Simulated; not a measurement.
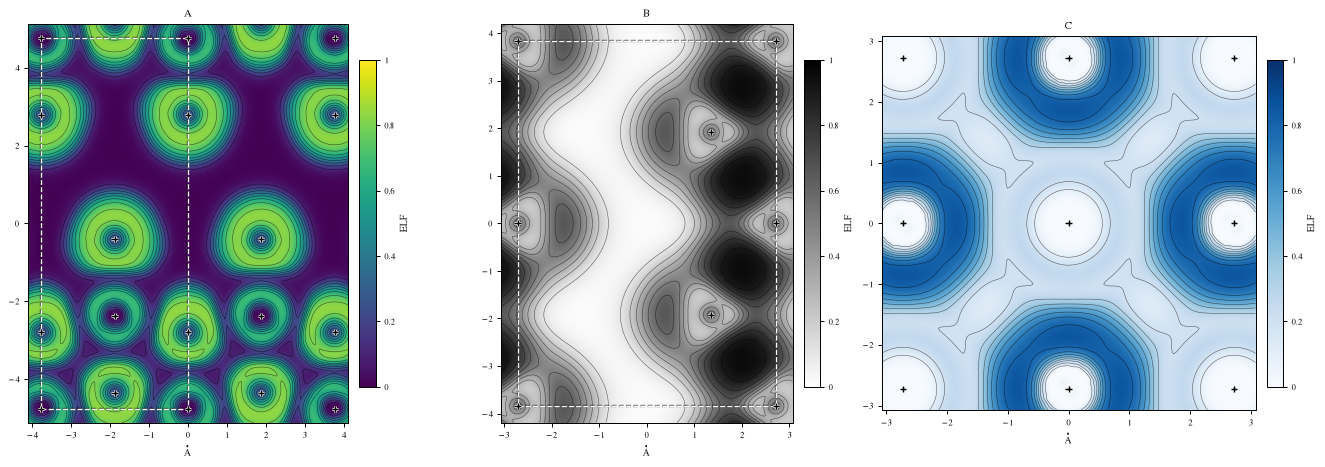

The electron localisation function of 3 systems, each on a plane through atoms (crosses mark nuclei in the plane).

Theory: DFT PBEsol, scalar-relativistic, plane waves, PAW.

System 1: InP, the (010) plane of the conventional cell. Space group Fm-3m.

System 2: TiO2, the (100) plane of the conventional cell. Space group I4₁/amd; computed without spin polarisation.

```
CELL_PARAMETERS angstrom
3.77067 0.00000 0.00000
0.00000 3.77067 0.00000
0.00000 0.00000 9.54634
ATOMIC_POSITIONS crystal
Ti 0.00000 0.00000 0.00000
Ti 0.50000 0.50000 0.50000
Ti 0.00000 0.50000 0.25000
Ti 0.50000 0.00000 0.75000
O 0.00000 0.00000 0.20762
O 0.50000 0.50000 0.70762
O 0.00000 0.50000 0.45762
O 0.50000 0.00000 0.95762
O 0.00000 0.50000 0.04238
O 0.50000 0.00000 0.54238
O 0.00000 0.00000 0.79238
O 0.50000 0.50000 0.29238
```

System 3: Si, the (011) plane of the conventional cell. Space group Fd-3m.

```
Si
1.0
     5.43301    0.00000    0.00000
     0.00000    5.43301    0.00000
     0.00000    0.00000    5.43301
Si
8
Direct
  0.00000 0.00000 0.00000
  0.50000 0.50000 0.00000
  0.50000 0.00000 0.50000
  0.00000 0.50000 0.50000
  0.25000 0.25000 0.25000
  0.75000 0.75000 0.25000
  0.75000 0.25000 0.75000
  0.25000 0.75000 0.75000
```

> Which map belongs to which system?

Panel A is system 2, TiO2: the plane holds Ti and O. Ti–O (1.93 Å): the ELF peaks at about 0.80 in the valence shell of O, 0.6 Å from its nucleus, and is about 0.20 at the midpoint: no localised pair shows between them. Panel B is system 3, Si: the plane holds Si. Si–Si (2.35 Å): the ELF peaks at about 0.95 between the atoms (localised, covalent bonding). Panel C is system 1, InP: the plane holds In and P. In–P (2.73 Å): the ELF peaks at about 0.85 in the valence shell of P, 0.9 Å from its nucleus, and drops to about 0.20 between the two atoms.

Run times: 3 timed runs behind this (PBEsol cell relaxation; inputs of 2 to 6 atoms) needed 5 to 14 s of wall time each, on 1 to 4 threads of various Arm Neoverse and Intel Xeon processors. Launch command of the longest: `dft run input.yaml --threads 2 --pin off --max-ram 6144MiB --backend cpu --events-out ev --progress --plain --runs-dir out`. The hosts were shared with other jobs. The program was a development build.
